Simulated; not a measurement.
**Single-point calculation, with input and output: C**

System: C (slab, 18 atoms in the cell).
Method: DFT PBEsol, scalar-relativistic, plane waves, PAW, no spin polarisation.

The structure derives from an entry of the Crystallography Open Database. It belongs to a series of runs on one base structure; here: (1 1 0) slab cut from the bulk. Figures and captions count atoms from 1; the log counts them from 0 in places.

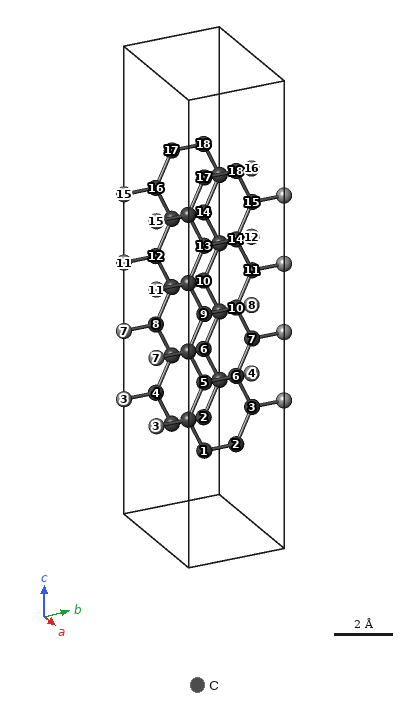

Fig. 1: The structure as given in the input (ball-and-stick view of the 2 × 1 repeat of the cell, with the vacuum cut short, seen slightly off an axis; neighbours outside the cell are drawn fainter; atoms are numbered from 1 in the order of the input). An atom can appear more than once, as a periodic image.

**Results in brief**

- outcome: converged
- electrons treated: 72
- free energy: −4429.3692 eV
- work function, top face: 6.37 eV
- work function, bottom face: 6.37 eV
- Fermi energy: −1.056 eV
- gap on the k-point mesh: none (metallic)
- work function (upper face): 6.37 eV
- largest force (length of the vector): 7.380 eV/Å
- hardware: 2 threads of Arm Neoverse V2, 24 GiB of memory available, shared host
- wall time: 70 s (CPU time 2.3 min)
- peak memory: 0.99 GiB

Warnings of the run: the exchange-correlation potential is rough where the density is thin.

**Input**
```yaml
crystal:
  lattice:
    - [3.8680418282, 0.0, 0.0]
    - [-1.563126745, 3.9617361947, 0.0]
    - [0.0, 0.0, 24.835641012]
  atoms:
    - { symbol: C, position: [0.5000811939, 0.333360398, 0.3019853603] }
    - { symbol: C, position: [0.4999188061, 0.666639602, 0.3019853603] }
    - { symbol: C, position: [0.5000811939, 0.833360398, 0.3514890202] }
    - { symbol: C, position: [0.4999188061, 0.166639602, 0.3514890202] }
    - { symbol: C, position: [0.5000811939, 0.333360398, 0.4009926802] }
    - { symbol: C, position: [0.4999188061, 0.666639602, 0.4009926802] }
    - { symbol: C, position: [0.5000811939, 0.833360398, 0.4504963401] }
    - { symbol: C, position: [0.4999188061, 0.166639602, 0.4504963401] }
    - { symbol: C, position: [0.5000811939, 0.333360398, 0.5] }
    - { symbol: C, position: [0.4999188061, 0.666639602, 0.5] }
    - { symbol: C, position: [0.5000811939, 0.833360398, 0.5495036599] }
    - { symbol: C, position: [0.4999188061, 0.166639602, 0.5495036599] }
    - { symbol: C, position: [0.5000811939, 0.333360398, 0.5990073198] }
    - { symbol: C, position: [0.4999188061, 0.666639602, 0.5990073198] }
    - { symbol: C, position: [0.5000811939, 0.833360398, 0.6485109798] }
    - { symbol: C, position: [0.4999188061, 0.166639602, 0.6485109798] }
    - { symbol: C, position: [0.5000811939, 0.333360398, 0.6980146397] }
    - { symbol: C, position: [0.4999188061, 0.666639602, 0.6980146397] }
basis:
  ecutwfc: 420
kpoints:
  mp_grid: { grid: [10, 9, 1] }
hamiltonian:
  xc: pbesol
scf:
  occupations: { method: gaussian, width: 0.05 }
output:
  forces: true
  stress: true
  eigenvalues: true
  write_density: true
  write_potential: true
  elf: true
  volumetric_format: npy
efield:
  axis: 3
  dipole_correction: true
  ramp_width: 0.04
```

Launched with:
```bash
dft run input.yaml --threads 2 --pin off --max-ram 5120MiB --backend cpu --events-out ev --progress --plain --runs-dir out
```

**The program's output**
```
Engine: dft, aarch64-unknown-linux-gnu
Pseudopotentials: kind: paw
Pseudopotential: C, paw, valence charge 4, recommended cutoff 420 eV (normal), C.paw
Functional definition: PBEsol
  exchange = pbesol_x
  correlation = pbesol_c
Crystal: 18 atoms, lattice volume = 380.585 Å³
Basis set: ecut = 420 eV, 7479 PW (Γ), exchange–correlation on 54×60×360 points (8 copies of the dense FFT grid, shifted against one another)
Bands: 54, of which v1, the nominal top of the filled ones, is band 36 counted from 1 (35 counted from 0)
Symmetry: 2 space group operations
k-points: 46 of 90
Non-local potential: C, projectors of the file, l = 0: 2, l = 1: 2, l = 2: 1
PAW form: soft (Blöchl's): semilocal exchange-correlation on the pseudo side does not see the compensation charge
PAW frozen core: C, regenerated for the run's functional, and the local potential with it (the file was generated under x = pbe(κ = 0.804, μ = 0.2195149727645171), c = pbe(β = 0.06672455060314922))
PAW one-centre angular grid: C, 110 points (default); XC on 64 Gauss nodes
Initial density: superposition of atomic densities (neutral atoms: chi_scale 0, normalization atom), corrected by the library's trained network
Initial wavefunctions: pseudopotential atomic-orbital guess
Functional: x = pbesol(κ = 0.804, μ = 0.12345679012345678), c = pbesol(β = 0.046)
SCF iter   1: F=—  HF=-4429.390693 eV  |F-HF|=—  |Δ(HF+E_count)|=         —  Δρ=7.40e-3  dr2=1.56e-1  ethr=1.77e-3  p=0.000 e·Å  D=7.36e-14 V/Å  ΔV_dip=-0.00 eV  dr2_dipole=1.29e-8  V_vac-E_F(+/−)=6.33/6.33 eV  ⟨swp⟩=12.1  Hψ=16419  notcnv=0  defer=284
efield: sawtooth ramp at fractional position 0.9800 (placed from the atoms, in the widest stretch of the axis that holds none; the zero of the levels goes with the place), width 0.0400; the density the first Hamiltonian is built on has a dipole p = 0.000 e·Å; the dipole correction subtracts the counter field D = 7.36e-14 V/Å, which shifts the + side's vacuum level by -0.00 eV against the − side's; the planar-averaged density in the ramp window peaks in size at 1.4e-4 e/Å³
preconditioner: auto → LDOS  [metal: Δε(μ)=0.013 eV  Ē_g=13.748 eV  σ=0.050 eV  W_gap=0.14  n_scr=70 (ndim 8)  ℏωp=16.2 eV  f_vac=0.486  D(μ)=5.18/eV (n_scr^D=12)  β→1.0]
SCF iter   2: F=—  HF=-4429.378354 eV  |F-HF|=—  |Δ(HF+E_count)|=   1.23e-2  Δρ=2.67e-3  dr2=6.22e-2  ethr=2.17e-4  p=0.000 e·Å  D=4.13e-7 V/Å  ΔV_dip=-0.00 eV  dr2_dipole=2.56e-8  V_vac-E_F(+/−)=6.30/6.30 eV  ⟨swp⟩=2.4  Hψ=4467  notcnv=0  defer=501
SCF iter   3: F=—  HF=-4429.370321 eV  |F-HF|=—  |Δ(HF+E_count)|=   8.03e-3  Δρ=9.08e-4  dr2=5.73e-3  ethr=8.64e-5  p=0.000 e·Å  D=7.46e-7 V/Å  ΔV_dip=-0.00 eV  dr2_dipole=9.35e-9  V_vac-E_F(+/−)=6.31/6.31 eV  ⟨swp⟩=2.0  Hψ=3518  notcnv=0  defer=501
SCF iter   4: F=—  HF=-4429.369436 eV  |F-HF|=—  |Δ(HF+E_count)|=   8.85e-4  Δρ=4.80e-4  dr2=2.00e-3  ethr=7.95e-6  p=0.000 e·Å  D=6.20e-7 V/Å  ΔV_dip=-0.00 eV  dr2_dipole=1.46e-9  V_vac-E_F(+/−)=6.34/6.34 eV  ⟨swp⟩=2.0  Hψ=3401  notcnv=0  defer=501
SCF iter   5: F=—  HF=-4429.369348 eV  |F-HF|=—  |Δ(HF+E_count)|=   8.78e-5  Δρ=2.88e-4  dr2=9.14e-4  ethr=2.78e-6  p=0.000 e·Å  D=2.17e-7 V/Å  ΔV_dip=-0.00 eV  dr2_dipole=9.73e-13  V_vac-E_F(+/−)=6.36/6.36 eV  ⟨swp⟩=2.7  Hψ=3548  notcnv=0  defer=501
SCF iter   6: F=—  HF=-4429.369267 eV  |F-HF|=—  |Δ(HF+E_count)|=   8.18e-5  Δρ=7.99e-5  dr2=7.93e-5  ethr=1.27e-6  p=0.000 e·Å  D=7.28e-8 V/Å  ΔV_dip=-0.00 eV  dr2_dipole=1.84e-12  V_vac-E_F(+/−)=6.37/6.37 eV  ⟨swp⟩=2.4  Hψ=3221  notcnv=0  defer=501
SCF iter   7: F=—  HF=-4429.369187 eV  |F-HF|=—  |Δ(HF+E_count)|=   7.95e-5  Δρ=2.27e-5  dr2=4.79e-6  ethr=1.10e-7  p=-0.000 e·Å  D=-2.03e-8 V/Å  ΔV_dip=0.00 eV  dr2_dipole=1.56e-12  V_vac-E_F(+/−)=6.37/6.37 eV  ⟨swp⟩=2.1  Hψ=3593  notcnv=0  defer=501
SCF iter   8: F=—  HF=-4429.369188 eV  |F-HF|=—  |Δ(HF+E_count)|=   1.38e-6  Δρ=5.12e-6  dr2=1.43e-7  ethr=6.65e-9  p=-0.000 e·Å  D=-2.17e-8 V/Å  ΔV_dip=0.00 eV  dr2_dipole=2.45e-12  V_vac-E_F(+/−)=6.37/6.37 eV  ⟨swp⟩=2.3  Hψ=2575  notcnv=0  defer=501
SCF iter   9: F=-4429.369189 eV  HF=-4429.369189 eV  |F-HF|=3.19e-8  |Δ(HF+E_count)|=   2.35e-7  Δρ=1.89e-6  dr2=1.33e-8  ethr=1.39e-10  p=-0.000 e·Å  D=-1.15e-8 V/Å  ΔV_dip=0.00 eV  dr2_dipole=8.07e-15  V_vac-E_F(+/−)=6.37/6.37 eV  ⟨swp⟩=29.1  Hψ=24615  notcnv=0
SCF 1 converged in 9 iterations: F = -4429.369189 eV  dr2 = 1.33e-8
  greatest PAW one-centre occupation: 0.674 electrons in one spin orbital (limit 2), on the C atom at site 5 (counted from 0), in its partial waves of l = 0
```

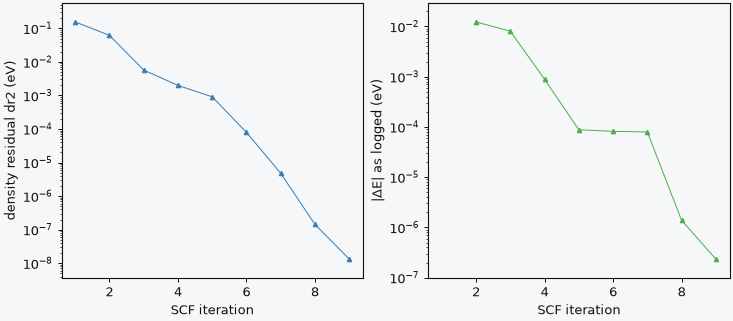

Fig. 2: Convergence of the self-consistent field: density residual dr2 and size of the energy change against the SCF iteration. The residual falls at every step.

```
WARN: The output density's exchange-correlation potential varies sharply where the density is thin. Do not read a vacuum level from v_tot or v_xc, or from such a field of the output density. On a cell that repeats whose density bears no net charge and no dipole along the vacuum's axis use v_es (v_loc + v_h of the components); under efield.dipole_correction with no amplitude use v_es + v_field, which holds any external_charges[].barrier, or the levels of the report's work_function block, which leave it out; under a non-zero efield.amplitude the vacuum is tilted and has no level; on a cell that repeats and bears such a dipole with no correction it is tilted too, and efield.dipole_correction with no amplitude gives each side of its ramp a level where efield: is served; in a cell that repeats whose density bears a net charge (total_charge, or a fill off its count) it is curved and has none; of a slab under crystal.periodic whose density bears no net charge use v_es, which has a level on each side, short of where the two are joined; of another it falls or rises all the way out and has none; of a slab beside external_charges read slab_vacuum_level instead, which it has where they leave it neutral. The grid or the basis barely resolves most such structure, and the values can differ between equally converged runs; as a rule a tighter scf.convergence.dr2_threshold does not remove it. Where the density itself ripples (under the LDA too) a higher basis.ecutwfc lessens it. The files hold the spikes' plane waves up to the density's cutoff. Files: v_tot_of_output_density and the like, and their columns of v_z.tsv (output.write_potential); v_xc_of_output_density and the like, and their columns of v_comp_z.tsv (output.write_potential_components). Measured: with its Gaussian average of σ = 0.25 Å subtracted twice, the exchange-correlation potential is over 0.1 eV at 160 of the grid points where the equally averaged density (valence and model cores) is under 1e-3 e/Å³, and 0.178 eV at the most among them, at an averaged density of 1.1e-7 e/Å³. The input density's (outcome.potential() and, of a run that writes arrays, v_tot and v_xc) is over 0.1 eV, so measured, at 18 points of its own thin density, 0.112 eV at the most. See output.write_potential in the manual, Limitations
SCF converged after 9 iterations
Free energy (F): -4429.369189 eV
Harris-Foulkes:  -4429.369189 eV  (|F-HF|=3.19e-8)
Internal energy: -4429.362861 eV  (E = F + TS)
E sigma→0 (E₀):  -4429.366025 eV
Entropy (-TS):   -0.006328 eV (-0.352 meV/atom)
Fermi energy:    -1.055836 eV
Dipole field:    D = 0.000000 V/Å  (p = 0.000000 e·Å, saw-weighted, corrected)
Work function:   Φ+ = 6.3693 eV   Φ− = 6.3693 eV
Levels:          The Fermi level and band energies are counted from a zero that moves with the ramp; work functions are not
--- Per-component energies (eV) ---
  E_band       = -659.811486
  E_kinetic    = 1605.056845
  E_local      = -41851.079748  (includes V_loc(G=0)·N_el)
  E_nonlocal   = 491.169583
  E_hartree    = 20132.713682
  E_xc         = -844.541177
  E_vxc        = -1048.644010  (∫ρ·V_xc dr)
  E_paw        = -1715.977105  (= ΣΔE_a)
  E_vpaw       = -121.742642  (= ΣTr[D̂ρ^β])
  E_aug_tail   = 0.000143  (compensation charges beyond the density's cutoff)
  E_efield     = 0.000000  (sawtooth field / dipole correction)
  E_vefield    = 0.000000  (∫n·V_field dr)
  E_ewald      = 17752.915108
  E_core_change = 0.379809  (= ΣΔE_core)
  E_smearing   = -0.006328  (= −TS)
  E_closure    = -0.000000  (closes the sum)
  Σ components = -4429.369189   (vs F -4429.369189, Δ=0.00e0)
--- Forces (eV/Å), atoms counted from 1 ---
  atom   1  C     -2.68066701     6.77154058     1.19498449
  atom   2  C      2.68066701    -6.77154058     1.19498449
  atom   3  C     -0.19017270     0.48150228    -1.15581313
  atom   4  C      0.19017270    -0.48150228    -1.15581313
  atom   5  C     -0.25167619     0.62811844    -0.07673193
  atom   6  C      0.25167619    -0.62811844    -0.07673193
  atom   7  C     -0.09855359     0.24433646     0.02819463
  atom   8  C      0.09855359    -0.24433646     0.02819463
  atom   9  C     -0.02462016     0.04364265    -0.00000022
  atom  10  C      0.02462016    -0.04364265    -0.00000022
  atom  11  C     -0.09855371     0.24433678    -0.02819467
  atom  12  C      0.09855371    -0.24433678    -0.02819467
  atom  13  C     -0.25167608     0.62811815     0.07673217
  atom  14  C      0.25167608    -0.62811815     0.07673217
  atom  15  C     -0.19017281     0.48150252     1.15581343
  atom  16  C      0.19017281    -0.48150252     1.15581343
  atom  17  C     -2.68066714     6.77154087    -1.19498471
  atom  18  C      2.68066714    -6.77154087    -1.19498471
  max |Σ_I F_I| component: 1.29e-7 eV/Å
--- Stress (GPa, compression-positive) ---
       -0.866311       2.217242       0.000000
        2.217243      -5.650939       0.000000
        0.000000       0.000000      -2.458831
  P = ⅓ Tr σ = -2.9920 GPa (-29.920 kbar)
--- Band table (eV; the first three rows and the last of 46) ---
  k-point 0: bands = ["-19.9649", "-19.2601", "-18.2252", "-16.8465", "-15.1995", "-14.5800", "-13.9741", "-13.6206", "-13.4855", "-13.0552", "-13.0505", "-12.6189", "-11.8014", "-10.3705", "-10.3318", "-10.2492", "-8.9227", "-8.5406", "-8.4380", "-7.4868", "-7.2780", "-6.6803", "-6.5122", "-6.4466", "-5.4314", "-5.3849", "-4.5592", "-4.2413", "-4.0315", "-2.9135", "-2.4491", "-2.4471", "-2.4252", "-2.1131", "-0.9500", "-0.9256", "0.1992", "0.3254", "0.3734", "0.6094", "0.8447", "0.8892", "2.4919", "3.3159", "4.1699", "4.5873", "4.8580", "5.0482", "5.3585", "6.0488", "6.6577", "6.7594", "7.4507", "7.7045"]
  k-point 1: bands = ["-19.8892", "-19.1851", "-18.1512", "-16.7746", "-15.3673", "-15.1314", "-14.7342", "-13.8405", "-13.5132", "-12.7385", "-12.3243", "-12.0972", "-11.9607", "-10.7628", "-10.0011", "-9.8759", "-9.0215", "-8.5023", "-8.2252", "-7.2147", "-7.1954", "-7.1154", "-6.4500", "-6.1615", "-5.5167", "-5.3728", "-4.6328", "-4.3927", "-3.9840", "-3.2991", "-2.5419", "-2.4833", "-2.4375", "-2.4221", "-1.5121", "-1.1602", "0.1586", "0.2301", "0.7997", "0.8217", "1.3817", "1.4129", "2.4145", "3.4609", "4.3133", "4.4352", "4.9744", "5.1621", "5.4939", "6.1627", "6.5788", "6.7905", "7.5677", "7.7661"]
  k-point 2: bands = ["-19.6626", "-18.9606", "-17.9303", "-16.5605", "-16.3823", "-15.7256", "-14.9505", "-14.7754", "-13.8091", "-12.5622", "-11.8474", "-11.4435", "-11.0254", "-10.9586", "-9.8074", "-9.3400", "-8.9249", "-8.0409", "-7.9056", "-7.5056", "-7.0234", "-6.8142", "-6.2620", "-5.9932", "-5.8904", "-5.1955", "-4.9416", "-4.8540", "-4.0876", "-3.8419", "-3.3549", "-2.5593", "-2.4604", "-2.4049", "-2.2232", "-1.6704", "-0.2235", "-0.1530", "1.2434", "1.7178", "2.2613", "2.4759", "2.6163", "3.8919", "4.0396", "4.7371", "5.3185", "5.5032", "5.8414", "6.1525", "6.5082", "7.1756", "7.8852", "7.8977"]
  k-point 45: bands = ["-18.6708", "-18.0425", "-17.9821", "-17.3603", "-16.9734", "-16.3639", "-15.6441", "-15.0656", "-14.2789", "-12.9361", "-12.0976", "-11.0786", "-10.1777", "-9.0720", "-8.7123", "-8.5812", "-7.7274", "-7.4718", "-7.2602", "-7.2486", "-7.0017", "-6.9034", "-6.8718", "-6.4931", "-6.4072", "-6.2292", "-6.1205", "-5.7898", "-5.3669", "-5.1683", "-4.3597", "-3.9144", "-3.1989", "-2.8750", "-2.0509", "-2.0096", "-0.9955", "-0.9274", "1.2432", "1.6941", "2.5683", "3.3728", "4.3565", "4.9792", "5.9230", "6.1294", "7.1786", "7.2167", "7.2847", "7.7610", "7.9055", "8.0676", "8.2007", "8.2489"]
```

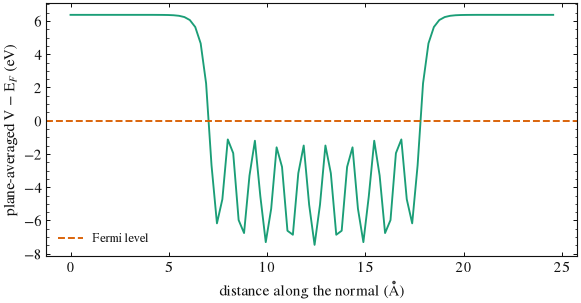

Fig. 3: Plane average of the electrostatic potential energy of an electron across the cell, from the Fermi level. The vacuum level lies 6.37 eV above the Fermi level.

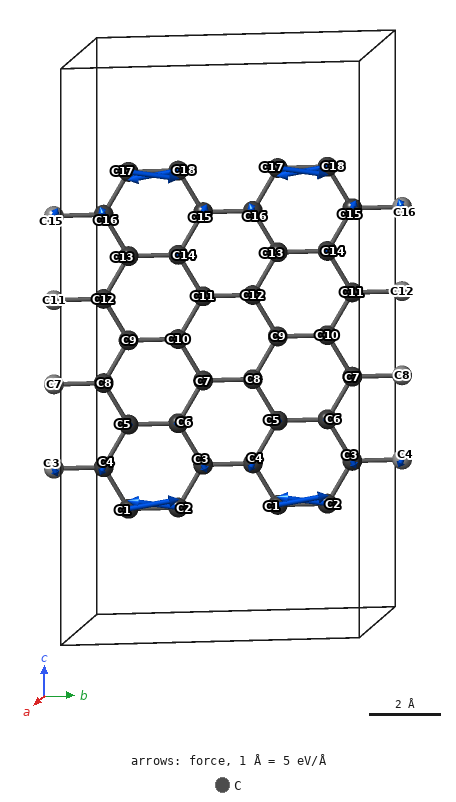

Fig. 4: Forces on the atoms as blue arrows (ball-and-stick view of the 1 × 2 repeat of the cell, with the vacuum cut short, seen slightly off an axis; neighbours outside the cell are drawn fainter; atoms are numbered from 1 in the order of the input); the smallest are left out. The largest act on C1, C2, C17, C18 (7.38 eV/Å). The geometry is not a stationary point of this energy.

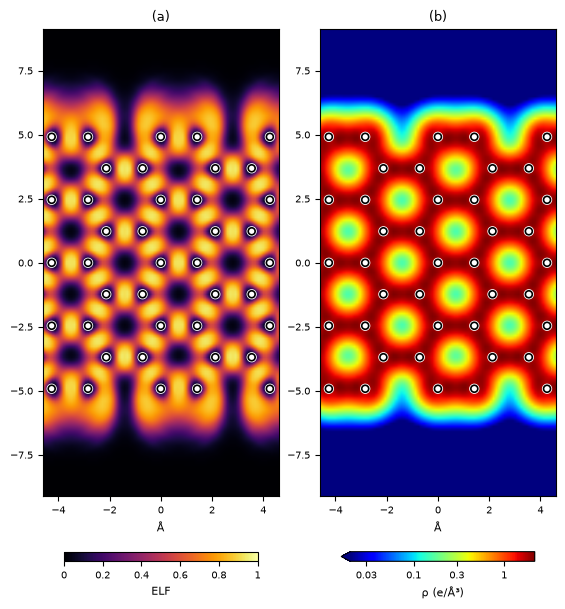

Fig. 5: (a) ELF; (b) valence electron density on the (100) plane of the calculation cell, a cut from vacuum to vacuum. Circles mark the nuclei in the plane (C). The density dies away to nearly zero in the vacuum. The fields are those of the smooth PAW valence density.

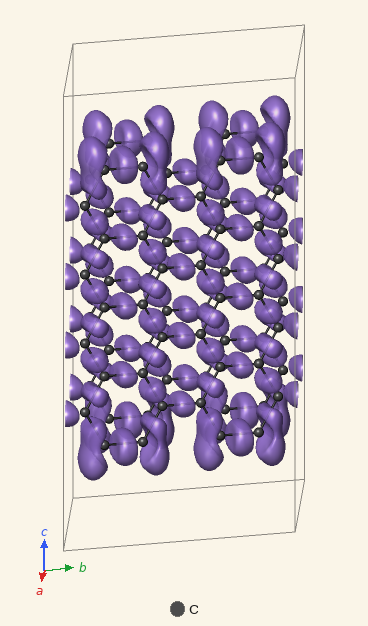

Fig. 6: Isosurface of the ELF at 0.75 (purple), seen at an oblique angle. Core shells and regions of very low density are left out. Sticks mark near contacts.
